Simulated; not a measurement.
# Elastic-constant calculation of Ti (part 1 of 2)

System: Ti (Im-3m, 1 atom in the cell).
Method: DFT LDA, scalar-relativistic, plane waves, PAW, no spin polarisation.

The structure derives from an entry of the Crystallography Open Database. It belongs to a series of runs on one base structure; here: elastic constants, atoms relaxed. Figures and captions count atoms from 1; the log counts them from 0 in places.

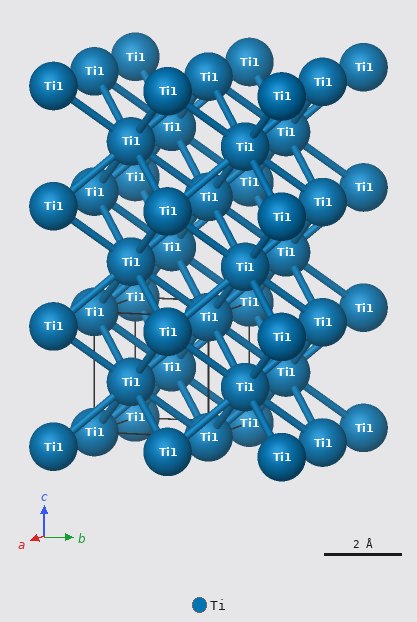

Figure 1. The structure (ball-and-stick view of the cell 2 times as large as that of the calculation, set on its symmetry axes, repeated 2 × 2 × 3, seen slightly off an axis; atoms are numbered from 1 in the order of the input). Near neighbours in the crystal (not all of them lie inside the picture): Ti has 8 Ti at 2.75 Å.

**Summary**

- outcome: converged
- space group (tolerance 0.01 Å): Im-3m (229)
- electrons treated: 12
- free energy: −2450.2881 eV
- Fermi energy: 14.139 eV
- gap on the k-point mesh: none (metallic)
- pressure: 0.00 GPa
- bulk modulus (Hill): 117.0 GPa
- shear modulus (Hill): −9.2 GPa
- largest force (length of the vector): under 0.001 eV/Å
- elastic stability: unstable
- hardware: 1 thread of Arm Neoverse V2, 24 GiB of memory available, shared host
- wall time: 61 s
- peak memory: 0.51 GiB

Results are sensitive to the k-point mesh.

**Input file**
```yaml
crystal:
  lattice:
    - [-1.5870104136, 1.5870104136, 1.5870104136]
    - [1.5870104136, -1.5870104136, 1.5870104136]
    - [1.5870104136, 1.5870104136, -1.5870104136]
  atoms:
    - { symbol: Ti, position: [0.0, 0.0, 0.0] }
basis:
  ecutwfc: 420
kpoints:
  mp_grid: { grid: [20, 20, 20] }
hamiltonian:
  xc: lda
scf:
  occupations: { method: fermi_dirac, width: 0.15 }
output:
  forces: true
  stress: true
  eigenvalues: true
elastic:
  mode: relaxed_ion
  amplitude: 0.005
```

Launch command:
```bash
dft run input.yaml --threads 1 --pin off --max-ram 3072MiB --backend cpu --events-out ev --progress --plain --runs-dir out
```

**Output**
```
band count auto-derived: 11 (N_el = 12.0; filled up to band 6; 10 by the electrons, moments and atoms)
Engine: dft, aarch64-unknown-linux-gnu
Pseudopotentials: kind: paw
Pseudopotential: Ti, paw, valence charge 12, recommended cutoff 420 eV (normal), Ti.paw
Functional definition: SPW92
  exchange = slater_x
  correlation = pw_c
Crystal: 1 atoms, lattice volume = 15.988 Å³
Basis set: ecut = 420 eV, 321 PW (Γ)
Bands: 11, of which v1, the nominal top of the filled ones, is band 6 counted from 1 (5 counted from 0)
Symmetry: 48 space group operations
Space group: Im-3m (ITA 229), of the structure as read, at distance tolerance 2.5e-5 Å
k-points: 256 of 8000
Non-local potential: Ti, projectors of the file, l = 0: 3, l = 1: 2, l = 2: 3, l = 3: 1
PAW form: soft (Blöchl's): semilocal exchange-correlation on the pseudo side does not see the compensation charge
PAW frozen core: Ti, regenerated for the run's functional, and the local potential with it (the file was generated under x = pbe(κ = 0.804, μ = 0.2195149727645171), c = pbe(β = 0.06672455060314922))
PAW one-centre angular grid: Ti, 590 points (default); XC on 64 Gauss nodes
Initial density: superposition of atomic densities (neutral atoms: chi_scale 0, normalization atom), corrected by the library's trained network
Initial wavefunctions: pseudopotential atomic-orbital guess
Functional: x = slater, c = lda
SCF iter   1: F=—  HF=-2450.288467 eV  |F-HF|=—  |Δ(HF+E_count)|=         —  Δρ=5.56e-3  dr2=2.49e-3  ethr=1.77e-3  ⟨swp⟩=4.7  Hψ=14641  notcnv=0
preconditioner: auto → none  [metal: Δε(μ)=0.002 eV  Ē_g=6.244 eV  σ=0.150 eV  W_gap=0.00  n_scr=0 (ndim 8)  ℏωp=18.6 eV  f_vac=0.000  D(μ)=2.07/eV (n_scr^D=18)]
SCF iter   2: F=—  HF=-2450.288078 eV  |F-HF|=—  |Δ(HF+E_count)|=   3.89e-4  Δρ=2.67e-3  dr2=5.24e-4  ethr=2.08e-5  ⟨swp⟩=1.0  Hψ=4864  notcnv=0
SCF iter   3: F=—  HF=-2450.288070 eV  |F-HF|=—  |Δ(HF+E_count)|=   8.09e-6  Δρ=4.01e-4  dr2=2.41e-5  ethr=4.36e-6  ⟨swp⟩=2.0  Hψ=4140  notcnv=0
SCF iter   4: F=—  HF=-2450.288060 eV  |F-HF|=—  |Δ(HF+E_count)|=   1.03e-5  Δρ=7.87e-5  dr2=3.29e-7  ethr=2.01e-7  ⟨swp⟩=2.6  Hψ=4479  notcnv=0
SCF iter   5: F=—  HF=-2450.288061 eV  |F-HF|=—  |Δ(HF+E_count)|=   1.27e-6  Δρ=1.43e-5  dr2=3.11e-8  ethr=2.74e-9  ⟨swp⟩=1.0  Hψ=2815  notcnv=0
SCF iter   6: F=—  HF=-2450.288061 eV  |F-HF|=—  |Δ(HF+E_count)|=   9.90e-9  Δρ=5.14e-7  dr2=2.34e-11  ethr=2.59e-10  ⟨swp⟩=2.0  Hψ=3227  notcnv=0
SCF iter   7: F=—  HF=-2450.288061 eV  |F-HF|=—  |Δ(HF+E_count)|=  1.27e-11  Δρ=5.59e-8  dr2=3.92e-13  ethr=1.95e-13 (applied; sched 1.00e-12)  ⟨swp⟩=2.1  Hψ=4322  notcnv=0
SCF iter   8: F=-2450.288061 eV  HF=-2450.288061 eV  |F-HF|=0.00e0  |Δ(HF+E_count)|=    0.00e0  Δρ=2.57e-9  dr2=4.46e-16  ethr=1.00e-12  ⟨swp⟩=3.6  Hψ=7439  notcnv=0
SCF 1 converged in 8 iterations: F = -2450.288061 eV  dr2 = 4.46e-16
  greatest PAW one-centre occupation: 0.999 electrons in one spin orbital (limit 2), on the Ti atom at site 0 (counted from 0), in its partial waves of l = 0
Crystal: 1 atoms, lattice volume = 15.828 Å³
Symmetry: 16 space group operations
k-points: 641 of 8000
Initial density: handed on by an earlier stage of this run
Initial wavefunctions: those handed on with the density
iter 1 solved again at ethr=2.47e-7 eV; its pass at ethr=3.10e-3 eV (dr2=2.96e-5 eV) is discarded
SCF iter   1: F=—  HF=-2450.287521 eV  |F-HF|=—  |Δ(HF+E_count)|=         —  Δρ=6.47e-4  dr2=2.58e-5  ethr=2.47e-7  ⟨swp⟩=2.0  Hψ=48123  notcnv=0
preconditioner: auto → none  [metal: Δε(μ)=0.003 eV  Ē_g=6.308 eV  σ=0.150 eV  W_gap=0.00  n_scr=0 (ndim 8)  ℏωp=18.7 eV  f_vac=0.000  D(μ)=2.04/eV (n_scr^D=18)]
SCF iter   2: F=—  HF=-2450.287522 eV  |F-HF|=—  |Δ(HF+E_count)|=   8.05e-7  Δρ=3.14e-4  dr2=5.18e-6  ethr=2.15e-7  ⟨swp⟩=2.5  Hψ=9450  notcnv=0
SCF iter   3: F=—  HF=-2450.287523 eV  |F-HF|=—  |Δ(HF+E_count)|=   1.38e-6  Δρ=1.02e-4  dr2=8.27e-7  ethr=4.32e-8  ⟨swp⟩=2.8  Hψ=11054  notcnv=0
SCF iter   4: F=—  HF=-2450.287524 eV  |F-HF|=—  |Δ(HF+E_count)|=   3.67e-7  Δρ=8.86e-6  dr2=1.00e-8  ethr=6.89e-9  ⟨swp⟩=2.8  Hψ=11619  notcnv=0
SCF iter   5: F=—  HF=-2450.287524 eV  |F-HF|=—  |Δ(HF+E_count)|=  5.90e-10  Δρ=1.02e-6  dr2=9.46e-11  ethr=8.34e-11  ⟨swp⟩=1.8  Hψ=7693  notcnv=0
SCF iter   6: F=—  HF=-2450.287524 eV  |F-HF|=—  |Δ(HF+E_count)|=  1.55e-11  Δρ=1.00e-7  dr2=3.98e-13  ethr=7.88e-13 (applied; sched 1.00e-12)  ⟨swp⟩=2.4  Hψ=9507  notcnv=0
SCF iter   7: F=-2450.287524 eV  HF=-2450.287524 eV  |F-HF|=9.09e-13  |Δ(HF+E_count)|=  9.09e-13  Δρ=5.24e-9  dr2=1.72e-15  ethr=1.00e-12  ⟨swp⟩=3.2  Hψ=18098  notcnv=0
SCF 2 converged in 7 iterations: F = -2450.287524 eV  dr2 = 1.72e-15
Crystal: 1 atoms, lattice volume = 16.148 Å³
iter 1 solved again at ethr=1.44e-10 eV; its pass at ethr=3.10e-3 eV (dr2=1.72e-8 eV) is discarded
SCF iter   1: F=—  HF=-2450.287543 eV  |F-HF|=—  |Δ(HF+E_count)|=         —  Δρ=1.81e-5  dr2=1.57e-8  ethr=1.44e-10  ⟨swp⟩=2.2  Hψ=45931  notcnv=0
preconditioner: auto → none  [metal: Δε(μ)=0.007 eV  Ē_g=6.184 eV  σ=0.150 eV  W_gap=0.01  n_scr=0 (ndim 8)  ℏωp=18.5 eV  f_vac=0.000  D(μ)=2.10/eV (n_scr^D=42)]
SCF iter   2: F=—  HF=-2450.287543 eV  |F-HF|=—  |Δ(HF+E_count)|=   3.46e-9  Δρ=8.63e-6  dr2=3.20e-9  ethr=1.31e-10  ⟨swp⟩=1.2  Hψ=7158  notcnv=0
SCF iter   3: F=—  HF=-2450.287543 eV  |F-HF|=—  |Δ(HF+E_count)|=   2.26e-9  Δρ=2.31e-6  dr2=7.49e-10  ethr=2.67e-11  ⟨swp⟩=2.5  Hψ=10710  notcnv=0
SCF iter   4: F=—  HF=-2450.287543 eV  |F-HF|=—  |Δ(HF+E_count)|=  2.69e-10  Δρ=3.68e-7  dr2=1.16e-11  ethr=6.24e-12  ⟨swp⟩=2.3  Hψ=10589  notcnv=0
SCF iter   5: F=—  HF=-2450.287543 eV  |F-HF|=—  |Δ(HF+E_count)|=  2.73e-12  Δρ=4.65e-8  dr2=2.09e-13  ethr=9.68e-14 (applied; sched 1.00e-12)  ⟨swp⟩=1.9  Hψ=8190  notcnv=0
SCF iter   6: F=-2450.287543 eV  HF=-2450.287543 eV  |F-HF|=0.00e0  |Δ(HF+E_count)|=    0.00e0  Δρ=2.24e-9  dr2=2.74e-16  ethr=1.00e-12  ⟨swp⟩=3.4  Hψ=18182  notcnv=0
SCF 3 converged in 6 iterations: F = -2450.287543 eV  dr2 = 2.74e-16
Crystal: 1 atoms, lattice volume = 16.068 Å³
SCF iter   1: F=—  HF=-2450.287931 eV  |F-HF|=—  |Δ(HF+E_count)|=         —  Δρ=3.79e-7  dr2=2.21e-12  ethr=1.00e-12  ⟨swp⟩=8.6  Hψ=53134  notcnv=0
preconditioner: auto → none  [metal: Δε(μ)=0.004 eV  Ē_g=6.216 eV  σ=0.150 eV  W_gap=0.01  n_scr=0 (ndim 8)  ℏωp=18.5 eV  f_vac=0.000  D(μ)=2.08/eV (n_scr^D=26)]
SCF iter   2: F=—  HF=-2450.287931 eV  |F-HF|=—  |Δ(HF+E_count)|=  8.19e-12  Δρ=1.96e-7  dr2=8.05e-13  ethr=1.84e-14 (applied; sched 1.00e-12)  ⟨swp⟩=1.8  Hψ=14982  notcnv=0  defer=1
SCF iter   3: F=—  HF=-2450.287931 eV  |F-HF|=—  |Δ(HF+E_count)|=  2.73e-12  Δρ=5.91e-8  dr2=5.02e-13  ethr=6.71e-15 (applied; sched 1.00e-12)  ⟨swp⟩=2.9  Hψ=11237  notcnv=0  defer=1
SCF iter   4: F=-2450.287931 eV  HF=-2450.287931 eV  |F-HF|=0.00e0  |Δ(HF+E_count)|=    0.00e0  Δρ=2.92e-9  dr2=5.12e-16  ethr=1.00e-12  ⟨swp⟩=1.8  Hψ=22827  notcnv=0
SCF 4 converged in 4 iterations: F = -2450.287931 eV  dr2 = 5.12e-16
Crystal: 1 atoms, lattice volume = 15.908 Å³
SCF iter   1: F=—  HF=-2450.287927 eV  |F-HF|=—  |Δ(HF+E_count)|=         —  Δρ=3.63e-7  dr2=2.40e-12  ethr=1.00e-12  ⟨swp⟩=8.9  Hψ=53859  notcnv=0  defer=1
preconditioner: auto → none  [metal: Δε(μ)=0.002 eV  Ē_g=6.276 eV  σ=0.150 eV  W_gap=0.00  n_scr=0 (ndim 8)  ℏωp=18.6 eV  f_vac=0.000  D(μ)=2.05/eV (n_scr^D=18)]
SCF iter   2: F=—  HF=-2450.287927 eV  |F-HF|=—  |Δ(HF+E_count)|=  8.19e-12  Δρ=1.79e-7  dr2=5.10e-13  ethr=2.00e-14 (applied; sched 1.00e-12)  ⟨swp⟩=1.3  Hψ=13405  notcnv=0  defer=1
SCF iter   3: F=-2450.287927 eV  HF=-2450.287927 eV  |F-HF|=0.00e0  |Δ(HF+E_count)|=  2.73e-12  Δρ=1.60e-8  dr2=2.27e-14  ethr=1.00e-12  ⟨swp⟩=2.3  Hψ=22282  notcnv=0
SCF 5 converged in 3 iterations: F = -2450.287927 eV  dr2 = 2.27e-14
Symmetry: 8 space group operations
k-points: 1166 of 8000
iter 1 solved again at ethr=3.16e-7 eV; its pass at ethr=3.10e-3 eV (dr2=3.79e-5 eV) is discarded
SCF iter   1: F=—  HF=-2450.287917 eV  |F-HF|=—  |Δ(HF+E_count)|=         —  Δρ=6.36e-4  dr2=4.74e-5  ethr=3.16e-7  ⟨swp⟩=2.0  Hψ=88317  notcnv=0
preconditioner: auto → none  [metal: Δε(μ)=0.001 eV  Ē_g=6.246 eV  σ=0.150 eV  W_gap=0.00  n_scr=0 (ndim 8)  ℏωp=18.6 eV  f_vac=0.000  D(μ)=2.07/eV (n_scr^D=26)]
SCF iter   2: F=—  HF=-2450.287901 eV  |F-HF|=—  |Δ(HF+E_count)|=   1.60e-5  Δρ=1.48e-4  dr2=1.71e-6  ethr=3.16e-7  ⟨swp⟩=1.5  Hψ=15174  notcnv=0
SCF iter   3: F=—  HF=-2450.287900 eV  |F-HF|=—  |Δ(HF+E_count)|=   9.80e-7  Δρ=4.28e-5  dr2=6.01e-8  ethr=1.42e-8  ⟨swp⟩=1.4  Hψ=13949  notcnv=0
SCF iter   4: F=—  HF=-2450.287900 eV  |F-HF|=—  |Δ(HF+E_count)|=   1.79e-8  Δρ=1.11e-5  dr2=1.62e-8  ethr=5.01e-10  ⟨swp⟩=2.7  Hψ=19862  notcnv=0
SCF iter   5: F=—  HF=-2450.287900 eV  |F-HF|=—  |Δ(HF+E_count)|=   5.50e-9  Δρ=1.72e-6  dr2=2.01e-10  ethr=1.35e-10  ⟨swp⟩=2.6  Hψ=20173  notcnv=0
SCF iter   6: F=—  HF=-2450.287900 eV  |F-HF|=—  |Δ(HF+E_count)|=  5.41e-11  Δρ=1.07e-7  dr2=9.74e-13  ethr=1.67e-12  ⟨swp⟩=1.2  Hψ=14395  notcnv=0
SCF iter   7: F=-2450.287900 eV  HF=-2450.287900 eV  |F-HF|=9.09e-13  |Δ(HF+E_count)|=  4.55e-13  Δρ=4.88e-9  dr2=1.21e-15  ethr=1.00e-12  ⟨swp⟩=3.7  Hψ=35377  notcnv=0
SCF 6 converged in 7 iterations: F = -2450.287900 eV  dr2 = 1.21e-15
iter 1 solved again at ethr=8.69e-10 eV; its pass at ethr=3.10e-3 eV (dr2=1.04e-7 eV) is discarded
```
